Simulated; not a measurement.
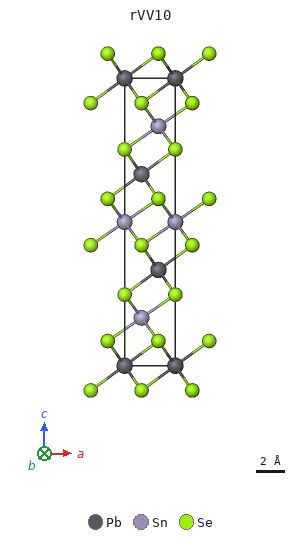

Crystalline SnPbSe₂ (set up in R-3m), relaxed (cell and atoms) with several dispersion corrections. The picture shows the result with rVV10. A ball-and-stick model of the conventional cell (3 times the calculation's cell), seen along the b axis. Lengths and directions refer to the drawn axes.

Computed with an electronic-structure code: r2SCAN, built-in PAW. (plane-wave cutoff 500 eV; k-point mesh 7 × 7 × 7; occupations fermi-dirac; smearing width 0.05 eV; no spin polarisation; cell and atoms relaxed; force threshold 0.01 eV/Å)

| dispersion correction | volume (Å³/atom) | a (Å) | c (Å) |
| --- | --- | --- | --- |
| rVV10 | 27.879 | 4.287 | 21.019 |
| D3(BJ)-ATM | ? | ? | ? |
| D4 | 28.014 | 4.294 | 21.052 |
| none | 28.373 | 4.312 | 21.142 |
| D3(BJ) | 27.859 | 4.286 | 21.014 |

Q: Estimate the missing row from the others, and compare with the calculation.

A: With D3(BJ)-ATM the volume falls between rVV10 (27.879) and D4 (28.014). The calculation gives 27.958 Å³/atom (a = 4.291 Å, c = 21.039 Å). In order of volume: D3(BJ) < rVV10 < D3(BJ)-ATM < D4 < none; the spread is 1.8 %.

Whether another phase lies lower wasn't checked.

Run times: 5 timed runs behind this (inputs of 4 atoms) took 54 to 81 s of wall time each (median 60 s), on 2 threads of Arm Neoverse V2. Of these: r2SCAN cell relaxation, 54 s; r2SCAN+D4 cell relaxation, 60 s; r2SCAN+D3(BJ) cell relaxation, 66 s. Each time covers all that its run computed. The hosts were shared, and the program was a development build.
